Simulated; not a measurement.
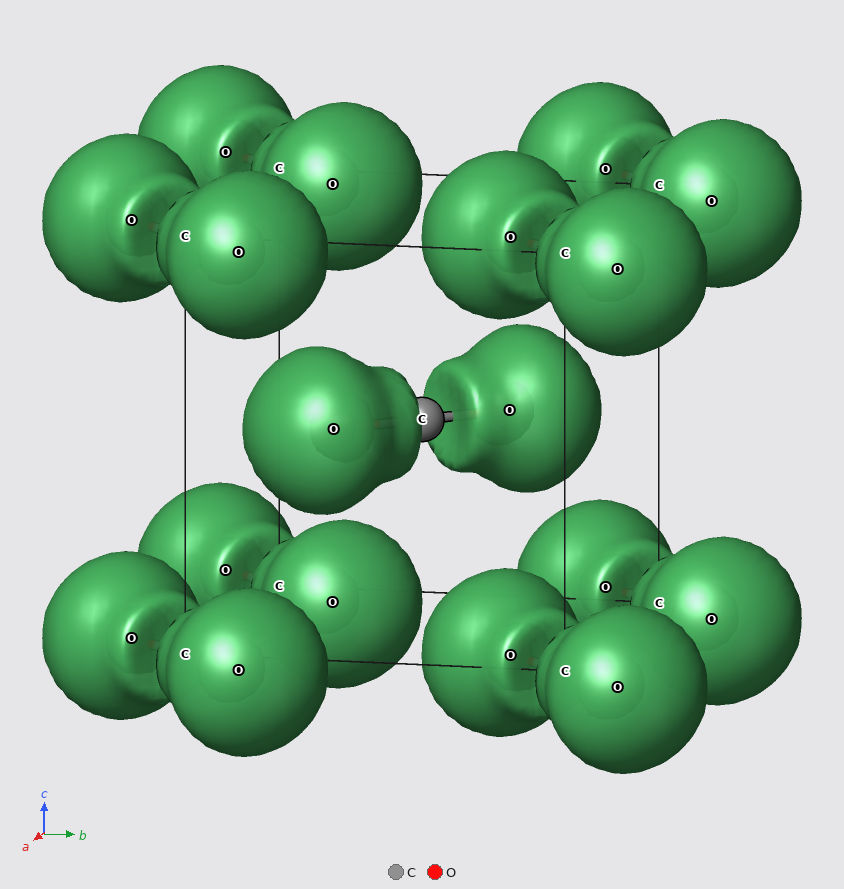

CO2. Isosurface of the ELF at 0.7 (green), seen slightly off an axis. Only the valence region is drawn (cores and ρ < 0.01 e/Å³ removed). Sticks mark near contacts.

Space group P4₂/mnm; a cell that goes back to a database of computed crystals (as listed there, or changed since), not necessarily the ambient phase.

Level of theory: DFT PBE+D3(BJ), scalar-relativistic, plane waves, PAW.

Input file:

```
crystal:
  lattice:
    - [4.22721279, 0.0, 0.0]
    - [0.0, 4.22721279, 0.0]
    - [0.0, 0.0, 4.68777159]
  atoms:
    - { symbol: C, position: [0.5, 0.5, 0.5] }
    - { symbol: C, position: [0.0, 0.0, 0.0] }
    - { symbol: O, position: [0.30482686, 0.69517314, 0.5] }
    - { symbol: O, position: [0.69517314, 0.30482686, 0.5] }
    - { symbol: O, position: [0.19517314, 0.19517314, 0.0] }
    - { symbol: O, position: [0.80482686, 0.80482686, 0.0] }
basis:
  ecutwfc: 420
kpoints:
  mp_grid: { grid: [6, 6, 6] }
hamiltonian:
  xc: pbe
  dispersion: d3bj
scf:
  occupations: { method: gaussian, width: 0.02 }
output:
  forces: true
  stress: true
  eigenvalues: true
  write_density: true
  write_potential: true
  elf: true
  volumetric_format: npy
relax:
  adjacent_minimum: "off"
  f_tol: 0.005
  max_steps: 80
  cell: { stress_tol: 0.05 }
```

Run with:

```sh
dft run input.yaml --threads 4 --pin off --max-ram 6144MiB --backend cpu --events-out ev --progress --plain --runs-dir out
```

Below, planes, directions and counts refer to the conventional cell (a = 4.43 Å, b = 4.43 Å, c = 4.81 Å, α = 90.00°, β = 90.00°, γ = 90.00°).

The fields are those of the relaxed geometry.

**Identify the bonds, lone pairs and shells in this picture.**

The surface consists of four regions on O in which the atom's valence shell and bonds are merged, counted in one cell of 6 atoms. Regions shared between cells count once. Along the contacts the grid gives the following. C–O (1.17 Å): the ELF peaks at about 0.80 between the atoms (inside overlapping PAW spheres, so only a guide) (a short, multiple covalent bond).

**Does the calculation give a band gap?**

It is gapped, with a Kohn–Sham gap of 6.5 eV on the k-point mesh, an upper bound to the gap of this method.
